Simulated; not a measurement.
NbRu: several calculations on one system

### Relaxation

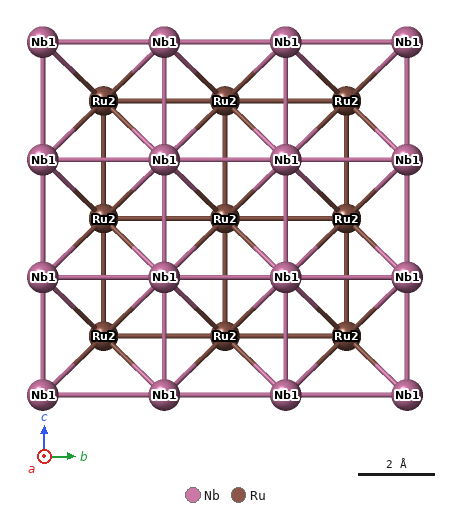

This is the input geometry for a relaxation of solid NbRu (set up in P4/mmm). Style: ball-and-stick. Shown: the cell of the calculation, repeated 1 × 3 × 3 with one cell outlined, along the a axis.

Case: biaxial strain in the a-b plane of +2.0 %; c and atoms relaxed.

The calculation used DFT PBE, scalar-relativistic, plane waves, PAW.

The input:
```yaml
crystal:
  lattice:
    - [3.236783147, 0.0, 0.0]
    - [0.0, 3.236783147, 0.0]
    - [0.0, 0.0, 3.135237009]
  atoms:
    - { symbol: Nb, position: [0.0, 0.0, 0.0] }
    - { symbol: Ru, position: [0.5, 0.5, 0.5] }
basis:
  ecutwfc: 420
kpoints:
  mp_grid: { grid: [14, 14, 14] }
hamiltonian:
  xc: pbe
scf:
  occupations: { method: gaussian, width: 0.1 }
output:
  forces: true
  stress: true
  eigenvalues: true
relax:
  adjacent_minimum: "off"
  f_tol: 0.008
  max_steps: 40
  cell: { stress_tol: 0.05, fix: [a, b, gamma] }
```

### What does the optimiser find from here?

No atom moves by more than 0.005 Å relative to the cell. The volume changes by −2.7 %, with a = b unchanged at 3.237 Å, c 3.135 → 3.050 Å (−2.7 %). Near-neighbour distances that change, for instance: Ru2–Ru2 3.135 → 3.050 Å, Nb1–Nb1 3.135 → 3.050 Å, Nb1–Ru2 2.774 → 2.750 Å. The space group stays P4/mmm (No. 123). Over 3 accepted moves (4 points after the start) the energy falls by 11.2 meV per atom. All forces vanish by symmetry, so only the cell relaxes. The pressure goes from −6.01 to 0.15 GPa. The SCF was repeated once at an unchanged geometry on a basis and grid sized afresh for the cell, which shifted the energy by 0.1 meV per atom at most. The run took about 60 core-seconds on a shared host.

History of the run:

| step | E − E(0), meV/atom | pressure, GPa | volume, Å³/atom | note |
| --- | --- | --- | --- | --- |
| 0 | 0.00 | -6.01 | 16.424 |  |
| 1 | -4.06 | 5.56 | 15.626 |  |
| 2 | -11.22 | -0.36 | 16.009 |  |
| 3 | -11.31 | 0.14 | 15.975 |  |
| 4 | -11.16 | 0.15 | 15.975 | same geometry, new basis |

After the run, drawn alike:

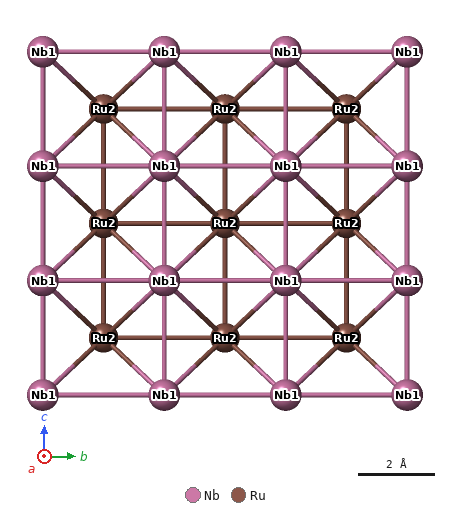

### Relaxation

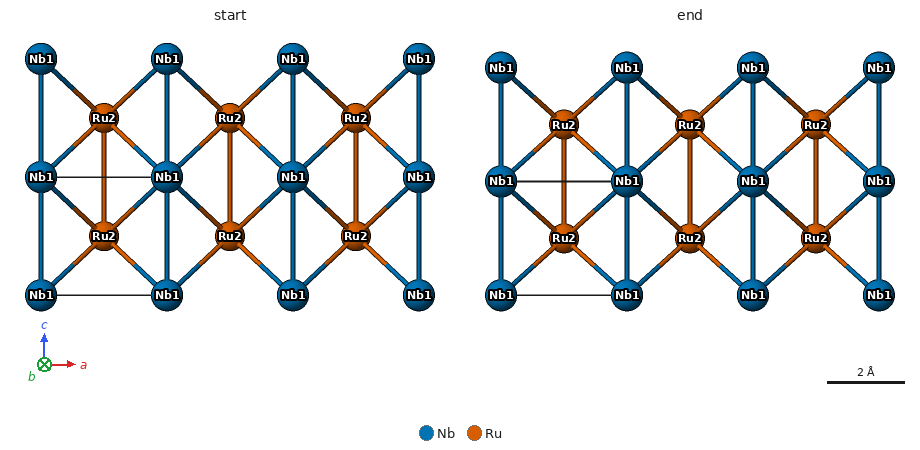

The structure of a crystal of NbRu (set up in P4/mmm) before (left) and after (right) a relaxation, at one scale.

Style: ball-and-stick. Shown: the cell of the calculation, repeated 3 × 1 × 2 with one cell outlined, along the b axis.

Case: biaxial strain in the a-b plane of +4.0 %; c and atoms relaxed.

These are results of DFT PBE, scalar-relativistic, plane waves, PAW, not measurements.

The input:
```yaml
crystal:
  lattice:
    - [3.3002494832, 0.0, 0.0]
    - [0.0, 3.3002494832, 0.0]
    - [0.0, 0.0, 3.0971572073]
  atoms:
    - { symbol: Nb, position: [0.0, 0.0, 0.0] }
    - { symbol: Ru, position: [0.5, 0.5, 0.5] }
basis:
  ecutwfc: 420
kpoints:
  mp_grid: { grid: [14, 14, 14] }
hamiltonian:
  xc: pbe
scf:
  occupations: { method: gaussian, width: 0.1 }
output:
  forces: true
  stress: true
  eigenvalues: true
relax:
  adjacent_minimum: "off"
  f_tol: 0.008
  max_steps: 40
  cell: { stress_tol: 0.05, fix: [a, b, gamma] }
```

What changed between the two?

Answer. The energy falls by 23.3 meV per atom in 3 accepted moves (4 points after the start). All forces vanish by symmetry, so only the cell relaxes. Pressure: −11.12 GPa at the start and −3.45 GPa at the end. At 1 point the geometry stayed and the basis and grid were re-selected for the new cell (energy shift of 0.2 meV per atom at most each time). The atoms keep their places relative to the cell (all moves are under 0.005 Å). The volume changes by −3.7 %, with a = b unchanged at 3.300 Å, c 3.097 → 2.982 Å (−3.7 %). Among the contacts that change: Ru2–Ru2 3.097 → 2.982 Å, Nb1–Nb1 3.097 → 2.982 Å, Nb1–Ru2 2.801 → 2.769 Å. The space group stays P4/mmm (No. 123). The run took of the order of 60 core-seconds on a shared host.

### Series

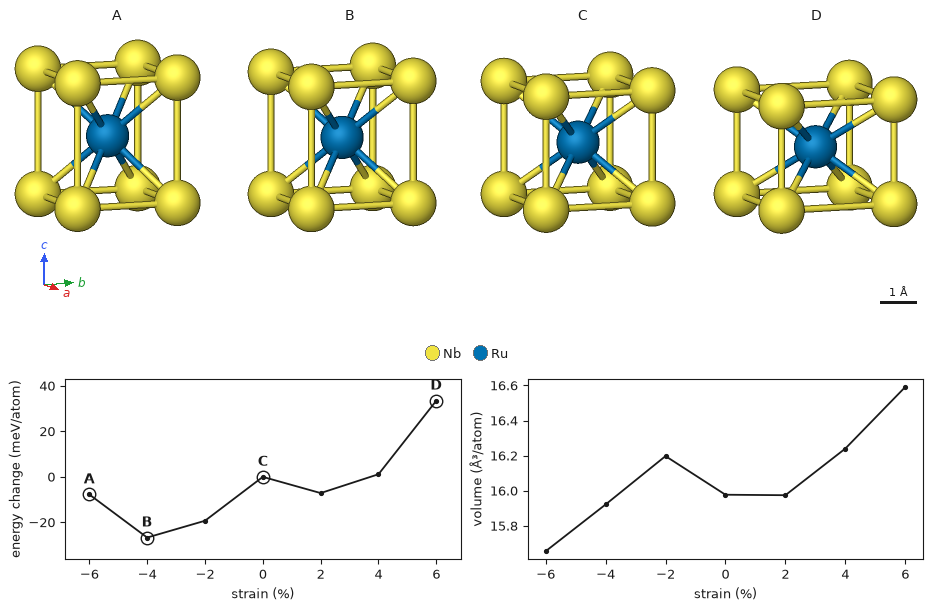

Members of a series of calculations on crystalline NbRu (set up in Pm-3m), marked on the first curve. The picture is a ball-and-stick view of the cell of the calculation, seen slightly off an axis.

Level of theory: DFT PBE, scalar-relativistic, plane waves, PAW. Settings: plane-wave cutoff 420 eV; k-point mesh 14 × 14 × 14; occupations gaussian; smearing width 0.1 eV; no spin polarisation.

**Which kind of strain is it, and how does the structure respond?**

Biaxial strain in the a–b plane, c and atoms relaxed. A (strain −6.0 %): energy change −7.7 meV/atom, volume 15.66 Å³ per atom. B (strain −4.0 %): energy change −26.7 meV/atom, volume 15.92 Å³ per atom. C (strain 0.0 %): energy change 0.0 meV/atom, volume 15.98 Å³ per atom. D (strain 6.0 %): energy change 33.5 meV/atom, volume 16.59 Å³ per atom. The rest compares A with D. Cell: a = b 2.983 → 3.364 Å (+12.8 %), c 3.519 → 2.933 Å (−16.7 %). Volume +6.0 %. Among the bonded contacts that change: Nb–Nb 3.519 → 2.933 Å, Ru–Ru 3.519 → 2.933 Å, Nb–Nb 2.983 → 3.364 Å.
